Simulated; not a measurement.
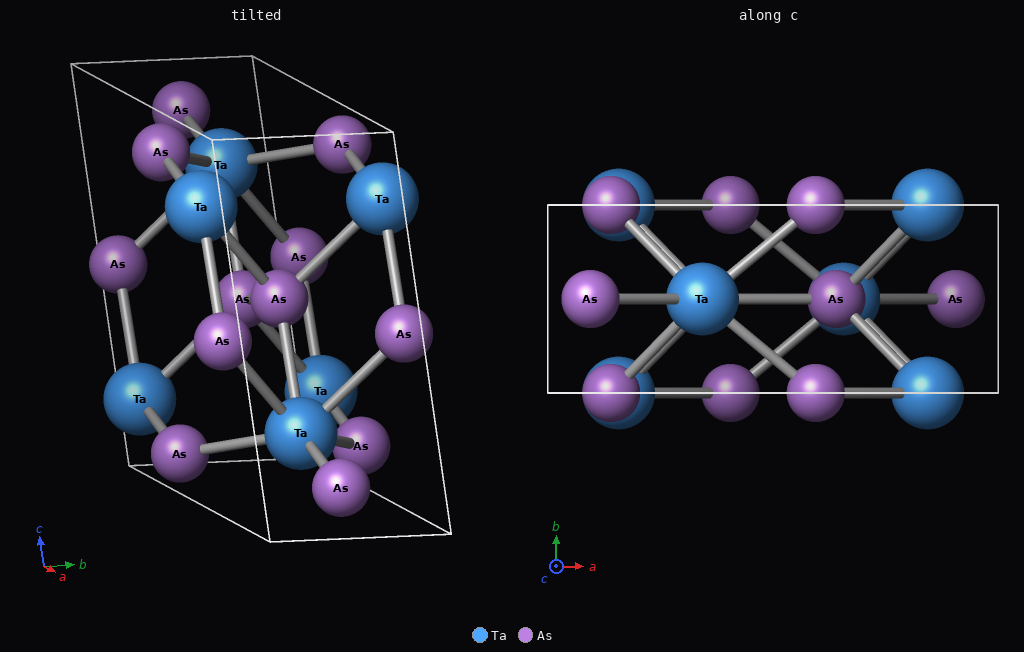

View slightly off an axis and along the c axis, drawn as a ball-and-stick model. The wireframe shows the conventional unit cell. Cell: a = 9.44 Å, b = 3.42 Å, c = 7.84 Å, α = 90.00°, β = 119.71°, γ = 90.00°.

Provenance: a structure listed in the Materials Project. Earlier steps of the study may have refined or changed the cell and positions. It was run through an electronic-structure code as a DFT input.

What can be read from this drawing?

Formula: TaAs₂. It belongs to space group C2/m (No. 12) and has a base-centred monoclinic lattice. In the cell are 4 Ta, 8 As, which makes 4 formula units. The neighbours of Ta are eight As and one Ta (about 2.7 to 2.8 Å to As, 3.0 Å to Ta). As takes two kinds of site: 4i with three Ta and one As (about 2.7 Å to Ta, 2.5 Å to As); 4i with five Ta at about 2.7 Å. Some metal-metal contacts may not be counted. The bonds build a three-dimensional framework.

Electronic-structure method: DFT PBE, scalar-relativistic, plane waves, PAW. Parameters: plane waves to 420 eV, k-points about 0.17 Å⁻¹ apart, Gaussian smearing of 0.1 eV, no spin polarisation.

What is the band gap, if any?

No gap: in this calculation bands cross the Fermi level.

How charged are the atoms, by the Bader scheme?

Ta +1.27 e; As -0.79 to -0.47 e.

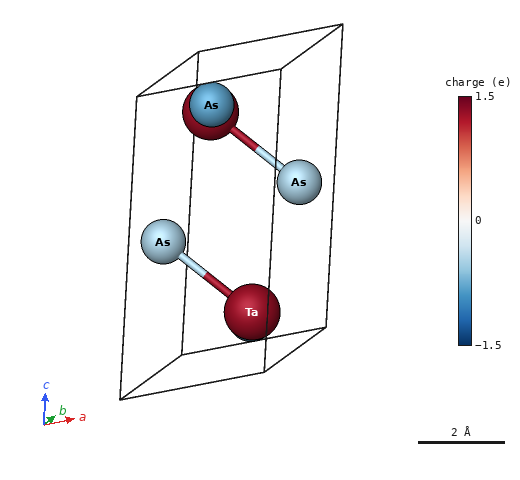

The atoms coloured by those charges. The run's cell of 6 atoms is drawn in a reduced setting, so axes and origin can differ from the first picture.

Is this the optimised geometry for these settings?

Yes. All forces vanish to within 0.01 eV/Å. The pressure is 0.0 GPa, close to zero.

A run of the PBE single point behind this (6 atoms in its input) took 4.5 min on one thread of Intel Xeon Platinum 8488C (Sapphire Rapids), with a peak memory of 1.8 GiB. Command: `dft run input.yaml --threads 1 --pin off --max-ram 2560MiB --backend cpu --events-out ev --progress --plain --runs-dir out`. The host was shared, so the time is rough. The program was a development build.
